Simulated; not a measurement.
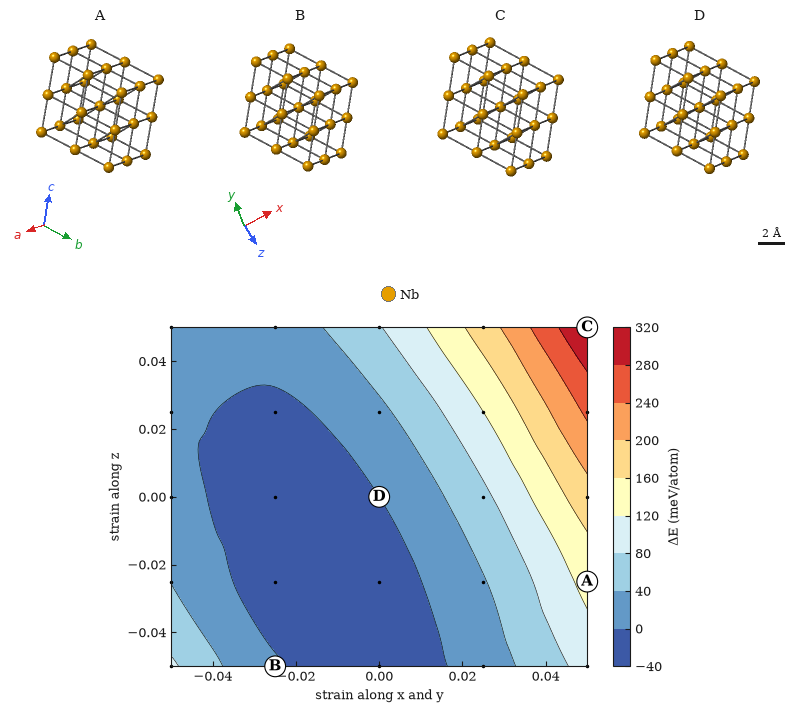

A scan of solid Nb (Im-3m): the cell is strained equally along x and y and separately along z, with the atoms kept at their fractional coordinates. x, y and z are the Cartesian axes of the input. The map is interpolated between the computed points (dots). The lettered frames are marked on it. Style: ball-and-stick. Shown: the cell of the calculation, repeated 2 × 2 × 2 with one cell outlined, slightly off an axis.

Computed with an electronic-structure code, DFT PBEsol, scalar-relativistic, plane waves, PAW. (plane-wave cutoff 420 eV; k-point mesh 20 × 20 × 20; occupations gaussian; smearing width 0.15 eV; no spin polarisation). Energies (free energies at the smearing named) are counted from the cell as listed in its source, which wasn't relaxed.

Q: What does the map show?

A: In pairs of (strain along x and y; strain along z): the lowest computed point lies at (−0.025, 0.000) (−22 meV/atom), the highest at (0.050, 0.050) (320 meV/atom). The valley is tilted: raising the in-plane strain is made harder by raising the strain along z (cross term 0.60 of the geometric mean of the two curvatures). Over the ranges scanned the energy rises more along the first axis, the in-plane strain. The pressure runs from −24.7 GPa at (0.050, 0.050) to 22.7 GPa at (−0.050, −0.050). The frames lie at A (0.050, −0.025): 132 meV/atom, B (−0.025, −0.050): 4 meV/atom, C (0.050, 0.050): 320 meV/atom, D (0.000, 0.000): 0 meV/atom.

Cost: 25 of the runs behind this (PBEsol single point) needed 2.6 to 11 s of wall time each (median 6.8 s), on one thread of Arm Neoverse V1. Launch command: `dft run input.yaml --threads 1 --pin off --max-ram 2560MiB --backend cpu --events-out ev --progress --plain --runs-dir out`. The hosts were shared, so the times are rough. The program was a development build.
